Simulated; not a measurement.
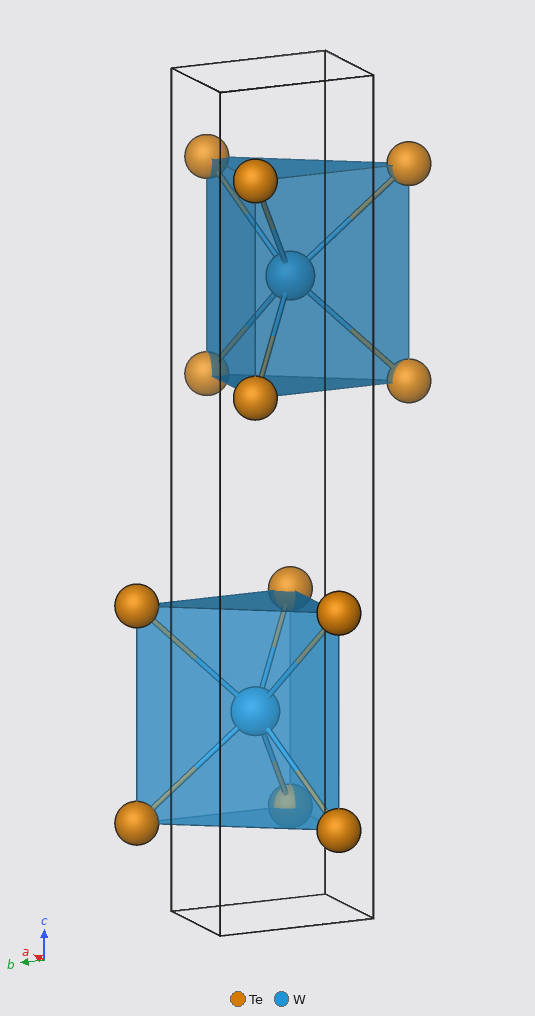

Shown here is a polyhedral view of the crystal, taken from a general direction. Thin lines show the conventional unit cell, with boundary atoms drawn in all their periodic places. Some atoms of the next cells are drawn as well. Cell: a = 3.497 Å, b = 3.497 Å, c = 14.078 Å, α = 90.00°, β = 90.00°, γ = 120.00°.

Its composition is Te$_{2}$W. The space group is P6_3/mmc (No. 194); the lattice is primitive hexagonal. The prototype is 2H molybdenite (MoS₂) type. It has 6 atoms to the cell (4 Te, 2 W). The polyhedra are WTe6 trigonal prisms; they share edges. Te bonds to three W in a trigonal pyramidal arrangement at about 2.7 Å. About every W there are six Te in a trigonal prismatic arrangement at about 2.7 Å. Not all metal-metal contacts are counted. The bonds build Te2W layers parallel to (001).

Origin of the cell: a structure listed in the Materials Project. The geometry was optimised with the program, DFT, PBEsol, plane waves, PAW.

Run time: the PBEsol relaxation behind this (6 atoms in its input) took 24 s of wall time on 2 threads of AMD EPYC 7R13 (Zen 3), with a peak memory of 0.57 GiB. The host was shared, so the time is rough. The program was a development build.
